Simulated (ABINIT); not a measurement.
## G0W0 calculation of TiO$_{2}$ (part 4 of 4)

TiO$_{2}$ (6 atoms in the cell); Kohn-Sham DFT of a periodic cell, PBE, PseudoDojo NC SR PBE v0.4.1 standard, G0W0, no spin polarisation (ABINIT 10.8.3); cutoff 952.4 eV, 2×2×4 k-mesh, fixed occupations. The structure derives from a Materials Project entry. The settings are looser than a standard set-up, so the numbers are not reference values.

Geometry of the input (Å; fractional positions):
```
4.5998  0.0000  0.0000
0.0000  4.5998  0.0000
0.0000  0.0000  2.9592
Ti 0.0000  0.0000  0.5000
Ti 0.5000  0.5000  0.0000
O  0.3043  0.3043  0.5000
O  0.1957  0.8043  0.0000
O  0.8043  0.1957  0.0000
O  0.6957  0.6957  0.5000
```

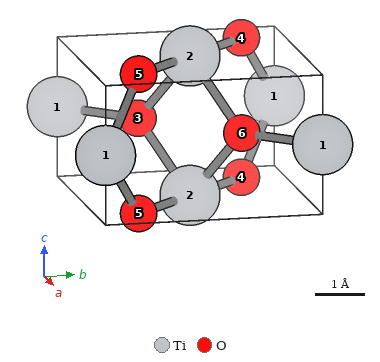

Fig. 1: The structure (ball-and-stick view of the cell of the calculation, seen slightly off an axis; atoms are numbered from 1 in the order of the input). An atom can appear more than once, as a periodic image.

**What the program printed, continued**
```
--- !SelfEnergy_ee
iteration_state: {dtset: 4, }
kpoint     : [   0.500,    0.000,    0.500, ]
spin       : 1
KS_gap     :    2.935
QP_gap     :    4.212
Delta_QP_KS:    1.277
data: !SigmaeeData |
     Band     E0 <VxcDFT>   SigX SigC(E0)      Z dSigC/dE  Sig(E)    E-E0       E
       21   3.602 -19.011 -23.642   4.176   0.758  -0.319 -19.356  -0.345   3.257
       22   3.602 -19.011 -23.642   4.176   0.758  -0.319 -19.356  -0.345   3.257
       23   4.605 -19.553 -24.456   4.485   0.760  -0.315 -19.871  -0.318   4.287
       24   4.605 -19.553 -24.456   4.485   0.760  -0.315 -19.871  -0.318   4.287
       25   7.540 -19.703 -11.768  -6.697   0.775  -0.291 -18.744   0.959   8.499
       26   7.540 -19.703 -11.768  -6.697   0.775  -0.291 -18.744   0.959   8.499
       27   8.830 -21.644 -12.231  -7.802   0.754  -0.327 -20.429   1.214  10.044
       28   8.830 -21.644 -12.231  -7.802   0.754  -0.327 -20.429   1.214  10.044
...

--- !SelfEnergy_ee
iteration_state: {dtset: 4, }
kpoint     : [   0.500,    0.500,    0.500, ]
spin       : 1
KS_gap     :    3.267
QP_gap     :    4.539
Delta_QP_KS:    1.271
data: !SigmaeeData |
     Band     E0 <VxcDFT>   SigX SigC(E0)      Z dSigC/dE  Sig(E)    E-E0       E
       21   4.354 -19.310 -23.833   4.168   0.756  -0.323 -19.578  -0.269   4.085
       22   4.354 -19.310 -23.833   4.168   0.756  -0.323 -19.578  -0.269   4.085
       23   4.961 -20.370 -25.075   4.327   0.764  -0.309 -20.659  -0.288   4.673
       24   4.961 -20.370 -25.075   4.327   0.764  -0.309 -20.659  -0.288   4.673
       25   8.228 -20.415 -12.510  -6.619   0.764  -0.309 -19.432   0.983   9.211
       26   8.228 -20.415 -12.510  -6.619   0.764  -0.309 -19.432   0.983   9.211
       27   8.836 -20.847 -12.728  -6.733   0.761  -0.314 -19.792   1.055   9.891
       28   8.836 -20.847 -12.728  -6.733   0.761  -0.314 -19.792   1.055   9.891
...

 New Fermi energy :        2.497336E-01 Ha ,    6.795598E+00 eV

 === QP Band Gaps ===
  >>>> For spin  1
   Minimum direct gap =   3.0937 [eV], located at k-point      :   0.0000  0.0000  0.0000
   Fundamental gap    =   3.0373 [eV], Top of valence bands at :   0.0000  0.0000  0.0000
                                       Bottom of conduction at :   0.5000  0.0000  0.5000

== END DATASET(S) ==============================================================
================================================================================

 -outvars: echo values of variables after computation  --------
            acell      8.6924327659E+00  8.6924327659E+00  5.5921031765E+00 Bohr
           etotal1    -1.8520572494E+02
           etotal3     0.0000000000E+00
           etotal4     0.0000000000E+00
            fcart1    -0.0000000000E+00 -0.0000000000E+00 -0.0000000000E+00
                      -0.0000000000E+00 -0.0000000000E+00 -0.0000000000E+00
                       4.5815771951E-04  4.5815771951E-04 -0.0000000000E+00
                      -4.5815771951E-04  4.5815771951E-04 -0.0000000000E+00
                       4.5815771951E-04 -4.5815771951E-04 -0.0000000000E+00
                      -4.5815771951E-04 -4.5815771951E-04 -0.0000000000E+00
            fcart3     0.0000000000E+00  0.0000000000E+00  0.0000000000E+00
                       0.0000000000E+00  0.0000000000E+00  0.0000000000E+00
                       0.0000000000E+00  0.0000000000E+00  0.0000000000E+00
                       0.0000000000E+00  0.0000000000E+00  0.0000000000E+00
                       0.0000000000E+00  0.0000000000E+00  0.0000000000E+00
                       0.0000000000E+00  0.0000000000E+00  0.0000000000E+00
            fcart4     0.0000000000E+00  0.0000000000E+00  0.0000000000E+00
                       0.0000000000E+00  0.0000000000E+00  0.0000000000E+00
                       0.0000000000E+00  0.0000000000E+00  0.0000000000E+00
                       0.0000000000E+00  0.0000000000E+00  0.0000000000E+00
                       0.0000000000E+00  0.0000000000E+00  0.0000000000E+00
                       0.0000000000E+00  0.0000000000E+00  0.0000000000E+00
           strten1    -6.5256413937E-05 -6.5256413937E-05 -4.9723699528E-05
                       0.0000000000E+00  0.0000000000E+00  0.0000000000E+00
           strten3     0.0000000000E+00  0.0000000000E+00  0.0000000000E+00
                       0.0000000000E+00  0.0000000000E+00  0.0000000000E+00
           strten4     0.0000000000E+00  0.0000000000E+00  0.0000000000E+00
                       0.0000000000E+00  0.0000000000E+00  0.0000000000E+00
           xangst      0.0000000000E+00  0.0000000000E+00  1.4796067800E+00
                       2.2999186620E+00  2.2999186620E+00  0.0000000000E+00
                       1.3998285662E+00  1.3998285662E+00  1.4796067800E+00
                       9.0009009576E-01  3.6997472281E+00  0.0000000000E+00
                       3.6997472281E+00  9.0009009576E-01  0.0000000000E+00
                       3.2000087577E+00  3.2000087577E+00  1.4796067800E+00
             xred      0.0000000000E+00  0.0000000000E+00  5.0000000000E-01
                       5.0000000000E-01  5.0000000000E-01  0.0000000000E+00
                       3.0432132000E-01  3.0432132000E-01  5.0000000000E-01
                       1.9567868000E-01  8.0432132000E-01  0.0000000000E+00
                       8.0432132000E-01  1.9567868000E-01  0.0000000000E+00
                       6.9567868000E-01  6.9567868000E-01  5.0000000000E-01
 Calculation completed.
```

**Key numbers**

- outcome: converged
- space group (tolerance 0.01 Å): P4₂/mnm (136)
- electrons treated: 48
- quasiparticle gap: 3.04 eV
- gap on the k-point mesh: 1.85 eV
- wall time: 8.5 min (CPU time 34 min)
- peak memory: 1.7 GiB

The settings depart from the standard set-up of this series, which can bear on the numbers. Further notes kept with the run: Slow version without MPI-IO support. Processors send data to master. Points of doubt noted for this run: bands and screening cutoff small; cutoff too low for stress; k mesh coarse for many body. The mesh needn't hold the band edges, so the true gap of this method can differ.

Hardware used: 4 MPI ranks of Arm Neoverse V1. The host was shared with other jobs.
